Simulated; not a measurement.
## InP₃: an electron-density study

Space group R-3m.

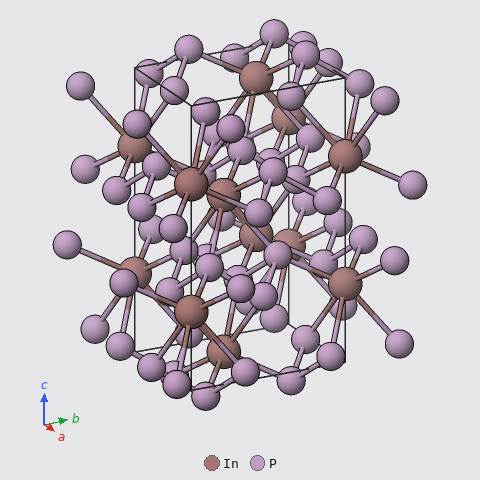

The conventional cell.

```
In P
1.0
     7.44900    0.00000    0.00000
    -3.72450    6.45102    0.00000
     0.00000    0.00000    9.88500
In P
6 18
Cartesian
  0.0000 0.0000 2.7233
  3.7245 2.1503 6.0183
  0.0000 4.3007 9.3134
  3.7245 2.1503 0.5716
  0.0000 4.3007 3.8667
  0.0000 0.0000 7.1617
  2.0667 3.1075 2.7480
  -1.6577 5.2578 6.0430
  5.7912 0.9571 9.3381
  3.7245 0.2361 2.7480
  0.0000 2.3864 6.0430
  3.7245 4.5368 9.3381
  5.3823 3.1075 2.7480
  1.6578 5.2578 6.0430
  1.6577 0.9571 9.3381
  -2.0667 5.4939 0.5469
  5.3822 1.1932 3.8420
  1.6578 3.3436 7.1370
  2.0668 5.4939 0.5469
  2.0667 1.1932 3.8420
  -1.6578 3.3436 7.1370
  0.0000 1.9142 0.5469
  3.7245 4.0646 3.8420
  0.0000 6.2149 7.1370
```

Computed with DFT PBEsol, scalar-relativistic, plane waves, PAW.

Core electrons are frozen (PAW), so the maps are meaningful between the atoms, not at the nuclei.

## 1. Bonding charge

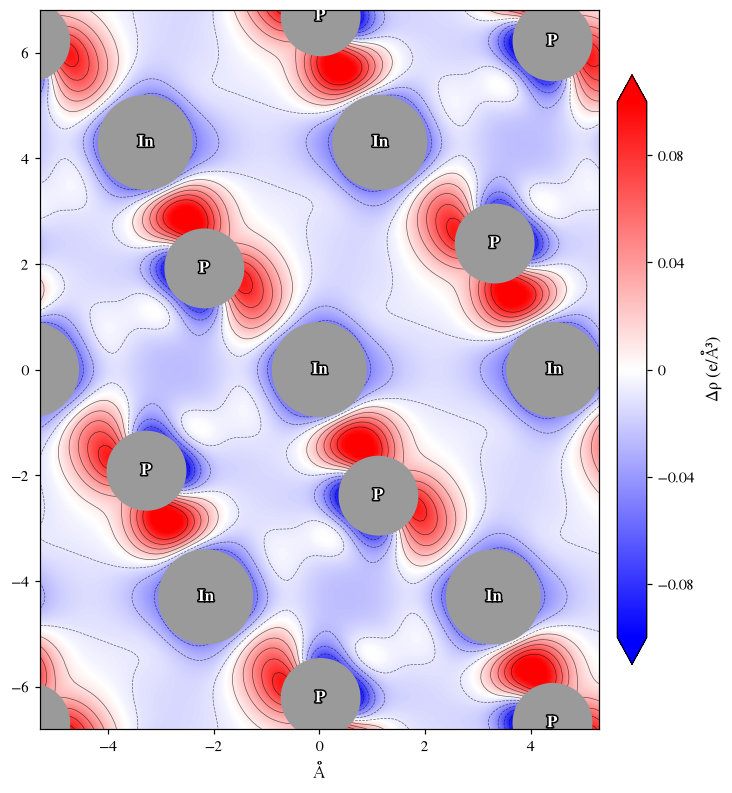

Deformation density (self-consistent density less superposed neutral spherical atoms): a map on the (110) plane of the conventional cell, with grey discs over the atomic cores. Cores are masked to 0.9 Å (In) and 0.8 Å (P).

Q: Where does charge go when the atoms form this crystal?

A: P–P (2.20 Å): Δρ is +0.19 e/Å³ at the midpoint, where it peaks: a build-up of bond charge (this contact isn't in the plane drawn).
In–P (2.64 Å): Δρ is +0.09 e/Å³ at the midpoint.
Over the whole cell, outside the masked cores, the largest gain, 0.19 e/Å³, lies 1.1 Å from a phosphorus nucleus, and the largest loss lies at the edge of the masked core of P.
The rearranged charge, half the integral of |Δρ|, is about 0.21 e an atom.
Bader charges: In +0.84 and P −0.28 e.

## 2. States by energy

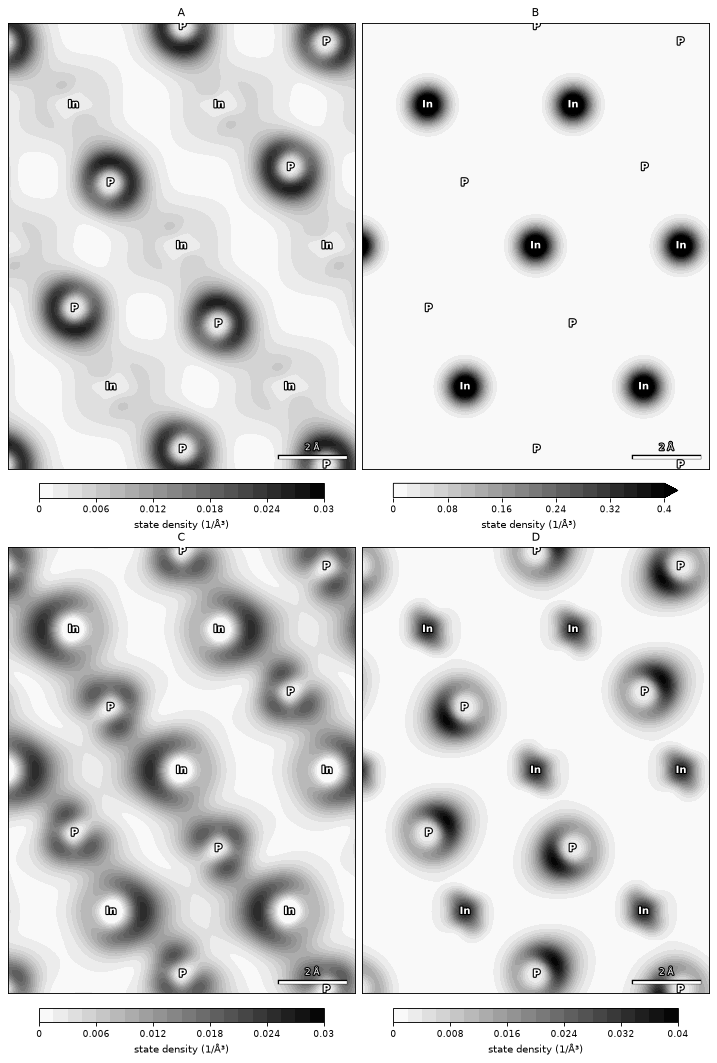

InP₃: densities of the states in four energy windows, on the (110) plane of the conventional cell.

Q: The windows, about the Fermi level, are −14.5 to −13.1 eV, −12.5 to −11.3 eV, −9.9 to −6.6 eV and 0.0 to +1.2 eV. Which panel shows which?

A: Panel A: −9.9 to −6.6 eV, the lower third of the occupied valence band, mainly P 3s (50 %), P 3p (30 %) and In 5s (10 %).
Panel B: −14.5 to −13.1 eV, a separate group of bands (semicore or deep states), mainly In 4d (90 %).
Panel C: 0.0 to +1.2 eV, the empty states just over the Fermi level, mainly P 3p (50 %), In 5s (25 %) and In 5p (15 %).
Panel D: −12.5 to −11.3 eV, a separate group of bands, mainly P 3s (65 %), P 3p (20 %) and In 5p (10 %).
The characters are Löwdin shares on a minimal set of atomic orbitals.

## 3. Moving an atom

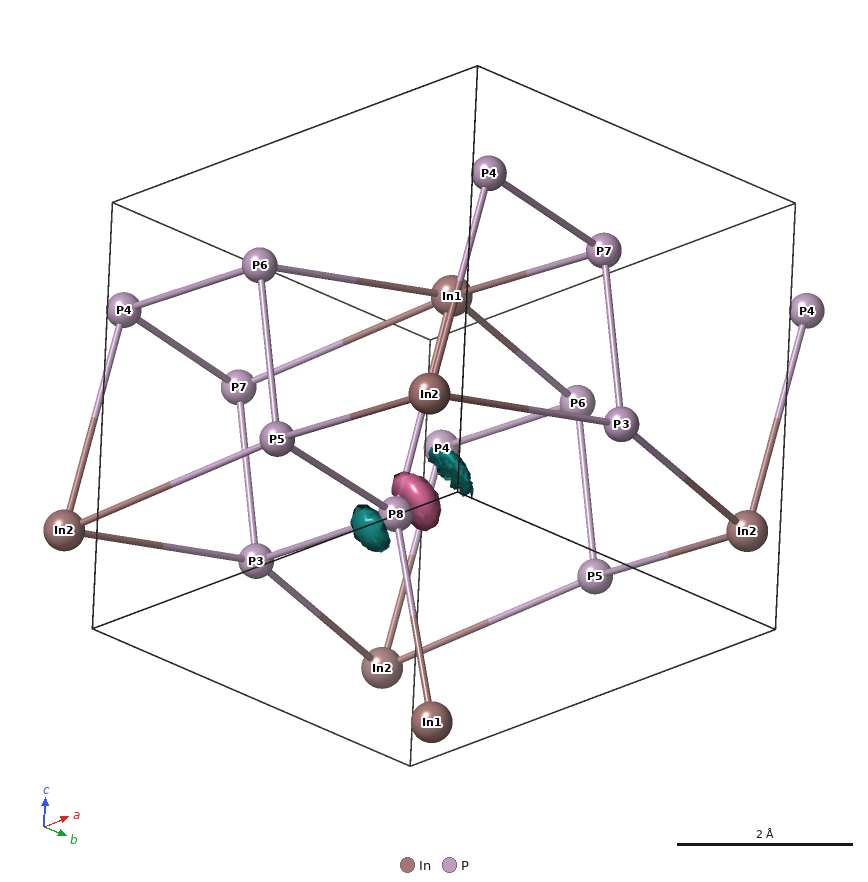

InP₃: one atom of the 8-atom cell (and its periodic copies) was moved a little. Density after less density before, teal at +0.05 and pink at −0.05 e/Å³, seen at an oblique angle; cell a = 5.42 Å, b = 5.42 Å, c = 5.42 Å, α = 86.86°, β = 86.86°, γ = 86.86°. The lobes lie largely inside the PAW sphere, where the density is a smoothed one.

Q: Which atom moved, and which way?

A: P8 moved towards the teal lobe, up and to the right in the picture. In the run the shift was 0.05 Å along [1 1 1] in the axes of the cell drawn.

Q: How much does the computed force on the atom change?

A: The force on it changes by 0.45 eV/Å along the move, against it: a stiffness of about 9.1 eV/Å² for this sublattice shift.

## 4. Another level of theory

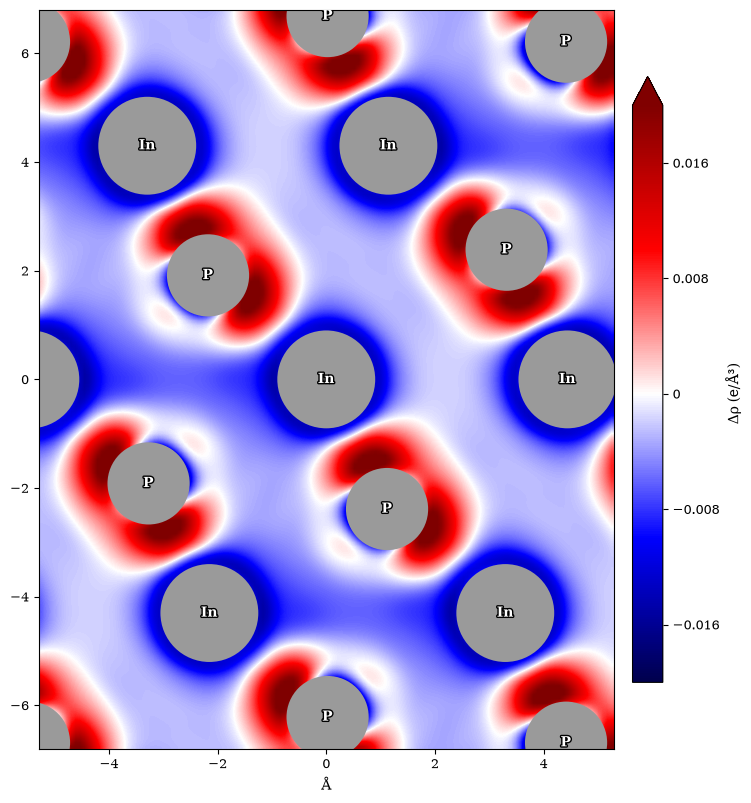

InP₃: difference of two self-consistent densities at the same geometry, ρ(r2SCAN) − ρ(PBEsol), on the (110) plane of the conventional cell. Grey discs cover the cores, where the PAW densities can't be compared. Cores are masked to 0.9 Å (In) and 0.8 Å (P).

Both runs: unnamed code, scalar-relativistic, plane waves and PAW, same cutoff, k-points and PAW files (made with PBE).

Q: What differs between the two levels of theory?

A: Against PBEsol, and outside the masked cores, the largest gain, 0.02 e/Å³, lies 0.9 Å from a phosphorus nucleus, and the largest loss lies at the edge of the masked core of In. Bader charges are In +0.84 and P −0.28 e with PBEsol and In +0.99 and P −0.33 e with r2SCAN. At this volume the pressure is 0 GPa with PBEsol and 2 GPa with r2SCAN.

## 5. Change of volume

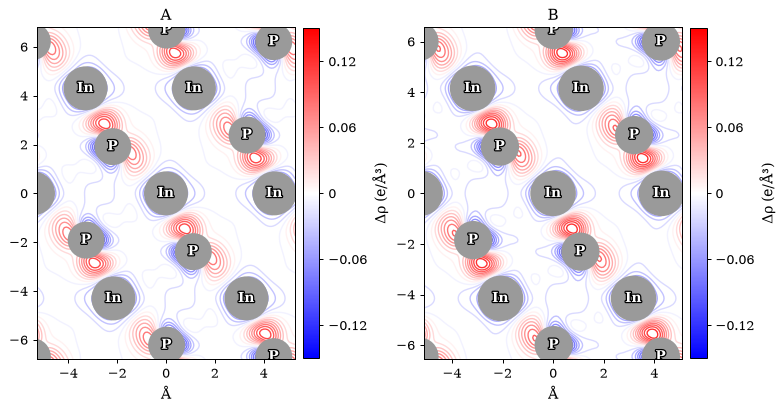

InP₃: deformation density on the (110) plane of the conventional cell at two volumes, with the same fractional coordinates and one colour scale. Grey discs cover the cores. Panel B has 90 % of the volume of panel A.

Q: How do bonds, bonding charge and pressure respond to this change of volume?

A: From A to B, In–P goes from 2.64 to 2.54 Å, and Δρ at its midpoint from +0.09 to +0.1 e/Å³.
- The pressure is 0 GPa in A and 11 GPa in B.
- Bader charges in A: In +0.84 and P −0.28 e; in B: In +0.85 and P −0.28 e.
- The rearranged charge is 0.21 e an atom in A and 0.21 e in B.
- The scaled cell isn't relaxed: forces reach 1.2 eV/Å.

## 6. Putting it together

Charge passes from In (Pauling electronegativity 1.78) to P (2.19), the direction that the scale predicts; the Bader charges fall short of whole formal charges, as they usually do. The two pressures give a mean stiffness −ΔP/Δln V of about 107 GPa over this range, with the atoms held at their fractional positions.

Run times: 83 s (base cell), 18 s (state densities), 110 s (moved atom), 89 s (r2SCAN) and 85 s (scaled cell), on 2 threads of Arm Neoverse N1, on a shared host.
